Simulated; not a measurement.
Ag: geometry relaxation (part 2 of 2)

Continued. System: Ag (slab, 5 atoms in the cell). Method: DFT r2SCAN, scalar-relativistic, plane waves, PAW, no spin polarisation; cutoff 500 eV, 12×12×1 k-mesh, Gaussian smearing of 0.1 eV. The structure derives from an entry of the Crystallography Open Database. The input holds or restrains some coordinates. It belongs to a series of runs on one base structure; here: clean slab, lower half held.

Geometry of the input (Å; fractional positions):
```
2.9037  0.0000  0.0000
-1.4518  2.5147  0.0000
0.0000  0.0000  26.4957
Ag 0.6667  0.3333  0.3208
Ag 0.3333  0.6667  0.4104
Ag 0.6667  0.3333  0.5000
Ag 0.3333  0.6667  0.5896
Ag 0.6667  0.3333  0.6792
```

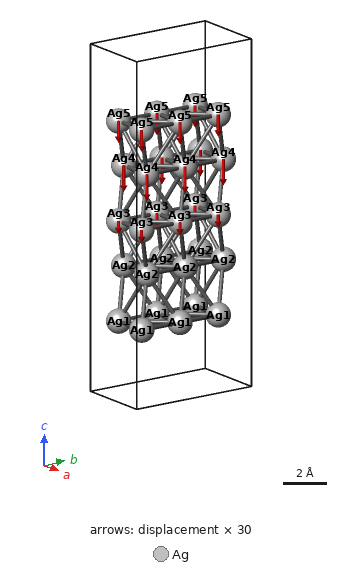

Figure 1. The starting structure with the displacements as red arrows, magnified 30 times (ball-and-stick view of the 2 × 3 repeat of the cell, with the vacuum cut short, seen slightly off an axis). The largest move is that of Ag4, 0.042 Å. The cell doesn't change. Distances before and after: Ag2–Ag3 2.906 → 2.889 Å. The energy falls by 0.3 meV per atom in 2 geometry steps. The largest force component goes from 0.08 to 0.0014 eV/Å. (Atoms are counted from 1 in the order of the input.)

```
WARN: The output density's exchange-correlation potential varies sharply where the density is thin. Do not read a vacuum level from v_tot or v_xc, or from such a field of the output density. On a cell that repeats whose density bears no net charge and no dipole along the vacuum's axis use v_es (v_loc + v_h of the components); under efield.dipole_correction with no amplitude use v_es + v_field, which holds any external_charges[].barrier, or the levels of the report's work_function block, which leave it out; under a non-zero efield.amplitude the vacuum is tilted and has no level; on a cell that repeats and bears such a dipole with no correction it is tilted too, and efield.dipole_correction with no amplitude gives each side of its ramp a level where efield: is served; in a cell that repeats whose density bears a net charge (total_charge, or a fill off its count) it is curved and has none; of a slab under crystal.periodic whose density bears no net charge use v_es, which has a level on each side, short of where the two are joined; of another it falls or rises all the way out and has none; of a slab beside external_charges read slab_vacuum_level instead, which it has where they leave it neutral. The grid or the basis barely resolves most such structure, and the values can differ between equally converged runs; as a rule a tighter scf.convergence.dr2_threshold does not remove it. Where the density itself ripples (under the LDA too) a higher basis.ecutwfc lessens it. The files hold the spikes' plane waves up to the density's cutoff. Files: v_tot_of_output_density and the like, and their columns of v_z.tsv (output.write_potential); v_xc_of_output_density and the like, and their columns of v_comp_z.tsv (output.write_potential_components). Measured: with its Gaussian average of σ = 0.25 Å subtracted twice, the exchange-correlation potential is over 0.1 eV at 3150 of the grid points where the equally averaged density (valence and model cores) is under 1e-3 e/Å³, and 0.853 eV at the most among them, at an averaged density of 7.7e-9 e/Å³. The input density's (outcome.potential() and, of a run that writes arrays, v_tot and v_xc) is over 0.1 eV, so measured, at 152 points of its own thin density, 0.269 eV at the most. See output.write_potential in the manual, Limitations
SCF converged after 2 iterations
Free energy (F): -38018.846890 eV
Harris-Foulkes:  -38018.846890 eV  (|F-HF|=8.70e-9)
Internal energy: -38018.840062 eV  (E = F + TS)
E sigma→0 (E₀):  -38018.843476 eV
Entropy (-TS):   -0.006828 eV (-1.366 meV/atom)
Fermi energy:    5.200782 eV
Dipole field:    D = -0.000092 V/Å  (p = -0.000098 e·Å, saw-weighted, corrected)
Work function:   Φ+ = 4.4171 eV   Φ− = 4.4147 eV
Levels:          The Fermi level and band energies are counted from a zero that moves with the ramp; work functions are not
--- Per-component energies (eV) ---
  E_band       = -2413.740485
  E_kinetic    = 2640.002983
  E_local      = -166502.313687  (includes V_loc(G=0)·N_el)
  E_nonlocal   = 407.489954
  E_hartree    = 82198.874654
  E_xc         = -890.448991
  E_vxc        = -1312.449971  (∫ρ·V_xc dr)
  E_paw        = -19613.361894  (= ΣΔE_a)
  E_vpaw       = -2139.117056  (= ΣTr[D̂ρ^β])
  E_aug_tail   = 0.000305  (compensation charges beyond the density's cutoff)
  E_vtau       = 94.904006  (kinetic-family band-sum trace: ∫τ·v_τ [+ j·A + Jᵃ·Aᵃ] dr)
  E_efield     = 0.000000  (sawtooth field / dipole correction)
  E_vefield    = -0.000170  (∫n·V_field dr)
  E_ewald      = 63743.463169
  E_core_change = -2.546554  (= ΣΔE_core)
  E_smearing   = -0.006828  (= −TS)
  E_closure    = -0.000000  (closes the sum)
  Σ components = -38018.846890   (vs F -38018.846890, Δ=0.00e0)
--- Forces (eV/Å), atoms counted from 1 ---
  atom   1  Ag    -0.00000000    -0.00000000    -0.01704272
  atom   2  Ag     0.00000000     0.00000000     0.01648257
  atom   3  Ag    -0.00000000    -0.00000000    -0.00039754
  atom   4  Ag     0.00000000     0.00000000     0.00127915
  atom   5  Ag     0.00000000    -0.00000000    -0.00026843
  max |Σ_I F_I| component: 5.30e-5 eV/Å
--- Band table (eV; the first three rows and the last of 19) ---
  k-point 0: bands = ["-89.4570", "-89.4558", "-89.3304", "-89.2569", "-89.2526", "-52.1050", "-52.0802", "-52.0151", "-52.0151", "-52.0140", "-52.0140", "-51.9420", "-51.8765", "-51.8765", "-51.8525", "-51.8481", "-51.8218", "-51.8218", "-51.8177", "-51.8177", "-2.3762", "-1.7203", "-1.3736", "-1.1785", "-1.1076", "0.1098", "0.1113", "0.1113", "0.1292", "0.1494", "0.1494", "0.2807", "0.2807", "0.4050", "0.4050", "0.4775", "0.4775", "0.7895", "0.9274", "0.9274", "1.2260", "1.2260", "1.5482", "1.5482", "1.7011", "1.7011", "1.7905", "1.7905", "2.3674", "4.4908", "5.4538", "9.2831", "9.6867", "10.0566", "11.3016", "11.4482", "13.4317"]
  k-point 1: bands = ["-89.4563", "-89.4550", "-89.3297", "-89.2561", "-89.2519", "-52.1026", "-52.0793", "-52.0238", "-52.0228", "-52.0173", "-52.0161", "-51.9412", "-51.8845", "-51.8785", "-51.8518", "-51.8474", "-51.8299", "-51.8258", "-51.8239", "-51.8198", "-2.1839", "-1.5371", "-1.2582", "-1.0467", "-0.9437", "0.0112", "0.0431", "0.1093", "0.1223", "0.1986", "0.2410", "0.2497", "0.3380", "0.3656", "0.4475", "0.4832", "0.5713", "0.6445", "0.8597", "0.8947", "1.2037", "1.2609", "1.3347", "1.5294", "1.5336", "1.7042", "1.7504", "1.8095", "2.8151", "4.7799", "5.8553", "9.4220", "9.8539", "10.1983", "11.4547", "11.6049", "13.5988"]
  k-point 2: bands = ["-89.4542", "-89.4530", "-89.3277", "-89.2541", "-89.2499", "-52.0962", "-52.0772", "-52.0474", "-52.0456", "-52.0231", "-52.0218", "-51.9402", "-51.9058", "-51.8840", "-51.8526", "-51.8494", "-51.8484", "-51.8452", "-51.8295", "-51.8254", "-1.6709", "-1.1025", "-1.0010", "-0.7557", "-0.5807", "-0.1426", "-0.0974", "-0.0735", "0.0541", "0.1832", "0.2268", "0.4165", "0.4487", "0.4695", "0.5642", "0.6047", "0.6113", "0.6235", "0.8341", "0.9221", "0.9914", "1.0995", "1.1808", "1.4327", "1.5004", "1.7091", "1.8496", "2.1096", "3.5333", "5.4963", "6.8610", "9.8347", "10.3571", "10.6370", "11.9238", "12.0763", "14.0969"]
  k-point 18: bands = ["-89.4443", "-89.4431", "-89.3182", "-89.2444", "-89.2402", "-52.1091", "-52.1026", "-52.1020", "-52.1002", "-52.0707", "-52.0601", "-51.9606", "-51.9531", "-51.9425", "-51.9073", "-51.9048", "-51.9033", "-51.9009", "-51.8421", "-51.8375", "-0.8876", "-0.6275", "-0.5873", "-0.5194", "-0.4613", "-0.2653", "-0.2123", "-0.1437", "-0.0562", "0.1865", "0.2814", "0.3633", "0.5547", "0.5651", "0.5669", "0.5697", "0.8681", "0.8954", "1.1803", "1.5708", "1.5968", "1.6165", "1.7308", "1.8031", "1.8124", "8.6008", "8.6694", "8.7933", "9.0268", "9.4055", "9.6515", "9.8415", "10.8850", "11.0305", "11.6099", "12.2378", "12.3652"]
--- Relaxed structure (3 steps of the walk, 3 accepted, 0 SCFs on fresh bases) ---
  F+E_penalty+E_count = -38018.84688997 eV   max|allowed force component| = 1.361e-3 eV/Å
  atoms:
    - { symbol: Ag, position: [0.6666666666666667, 0.33333333333333337, 0.3208068613] }
    - { symbol: Ag, position: [0.3333333333333333, 0.6666666666666667, 0.4104034307] }
    - { symbol: Ag, position: [0.6666666666666667, 0.33333333333333337, 0.4992129410515802] }
    - { symbol: Ag, position: [0.3333333333333333, 0.6666666666666667, 0.5880191069636295] }
    - { symbol: Ag, position: [0.6666666666666667, 0.33333333333333337, 0.677877611760209] }
```

## Trajectory as extended XYZ (Å, eV, eV/Å), 3 frames, from step=1 to step=3
```
5
Lattice="2.9037 0.0000 0.0000 -1.4518 2.5147 0.0000 0.0000 0.0000 26.4957" Properties=species:S:1:pos:R:3:forces:R:3 step=1 energy=-38018.84546
Ag    1.4518    0.8382    8.5000    0.0000   0.0000  -0.0144
Ag    0.0000    1.6764   10.8739    0.0000   0.0000   0.0800
Ag    1.4518    0.8382   13.2478    0.0000   0.0000   0.0000
Ag    0.0000    1.6764   15.6218    0.0000   0.0000  -0.0800
Ag    1.4518    0.8382   17.9957    0.0000   0.0000   0.0144
5
Lattice="2.9037 0.0000 0.0000 -1.4518 2.5147 0.0000 0.0000 0.0000 26.4957" Properties=species:S:1:pos:R:3:forces:R:3 step=2 energy=-38018.84612
Ag    1.4518    0.8382    8.5000    0.0000   0.0000  -0.0195
Ag    0.0000    1.6764   10.8739    0.0000   0.0000  -0.0274
Ag    1.4518    0.8382   13.2136    0.0000   0.0000  -0.0077
Ag    0.0000    1.6764   15.5510    0.0000   0.0000   0.0645
Ag    1.4518    0.8382   17.9367    0.0000   0.0000  -0.0098
5
Lattice="2.9037 0.0000 0.0000 -1.4518 2.5147 0.0000 0.0000 0.0000 26.4957" Properties=species:S:1:pos:R:3:forces:R:3 step=3 energy=-38018.84689
Ag    1.4518    0.8382    8.5000    0.0000   0.0000  -0.0171
Ag    0.0000    1.6764   10.8739    0.0000   0.0000   0.0165
Ag    1.4518    0.8382   13.2270    0.0000   0.0000  -0.0004
Ag    0.0000    1.6764   15.5800    0.0000   0.0000   0.0014
Ag    1.4518    0.8382   17.9608    0.0000   0.0000  -0.0003
```

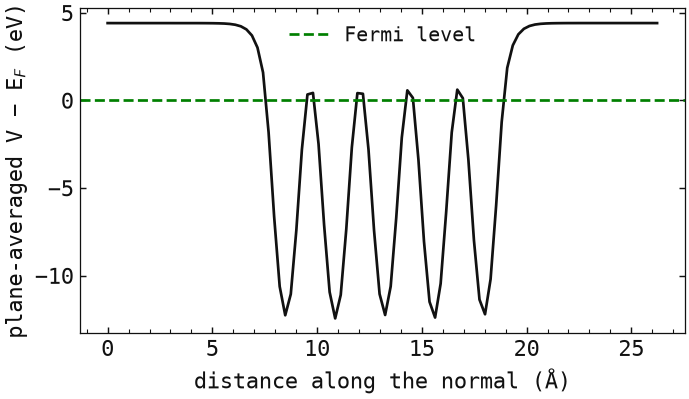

Figure 2. Plane average of the electrostatic potential energy of an electron across the cell, from the Fermi level. The vacuum level lies 4.42 eV above the Fermi level.

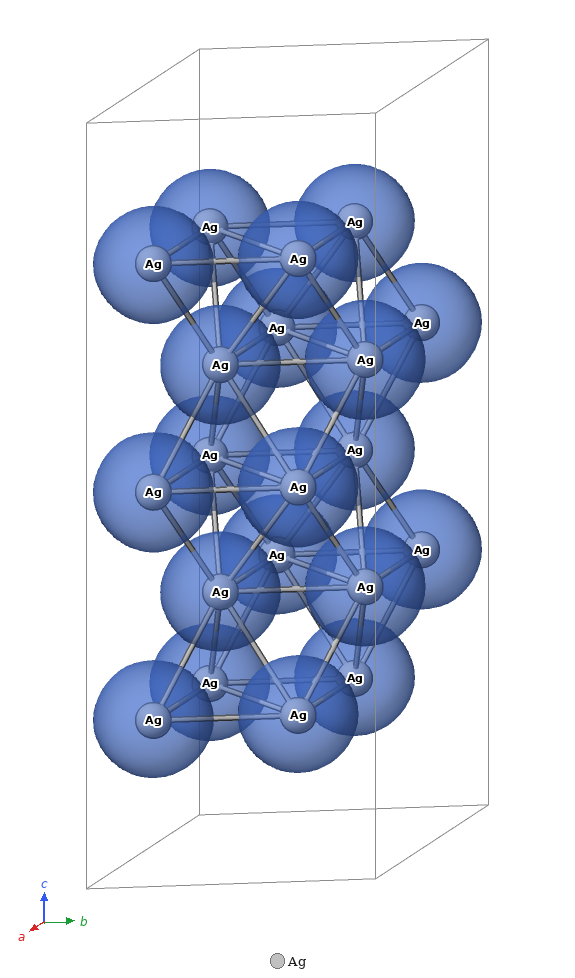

Figure 3. Isosurface of the valence charge density (pseudo) at 0.3 e/Å³ (blue), seen slightly off an axis. Sticks mark near contacts. At this value the density breaks into separate islands; it holds about 90 % of the electrons treated as valence (semicore included). It is pinched off along the Ag–Ag (2.89 Å) contacts. On the grid the lowest density along these lines, outside the cores, is 0.21 e/Å³ (Ag–Ag, 2.89 Å). The plotted fields are those of the smooth pseudo-waves, so they aren't physical inside the PAW spheres.

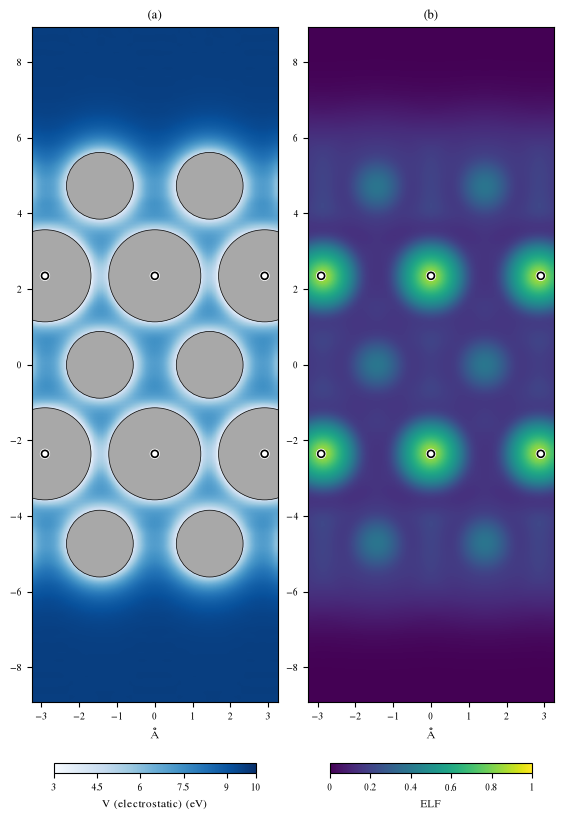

Figure 4. (a) electrostatic potential (local pseudopotential plus Hartree) felt by an electron; (b) ELF on the (100) plane of the calculation cell, a cut from vacuum to vacuum. Circles mark the nuclei in the plane (Ag). Grey discs, where drawn, cover atomic cores. The section cuts through Ag sites. Ag–Ag (2.90 Å): the ELF is about 0.15 at the midpoint; no shared electron pair. The strong features right at Ag lie inside the PAW spheres (semicore, d or f shells) and say nothing about bonding.

## Key numbers

- outcome: converged under the restraints of the input
- electrons treated: 95
- free energy: −38018.8469 eV
- work function, top face: 4.42 eV
- work function, bottom face: 4.41 eV
- Fermi energy: 5.201 eV
- gap on the k-point mesh: none (metallic)
- final volume: 193.47 Å³
- work function (upper face): 4.42 eV
- largest force (length of the vector) at the end, held atoms and coordinates included: 0.017 eV/Å
- hardware: 2 threads of Intel Xeon (Sapphire Rapids), 192 GiB of memory available, shared host
- wall time: 60 s (CPU time 1.9 min)
- peak memory: 1.1 GiB

## Notes

The program warns: the exchange-correlation potential is rough where the density is thin.
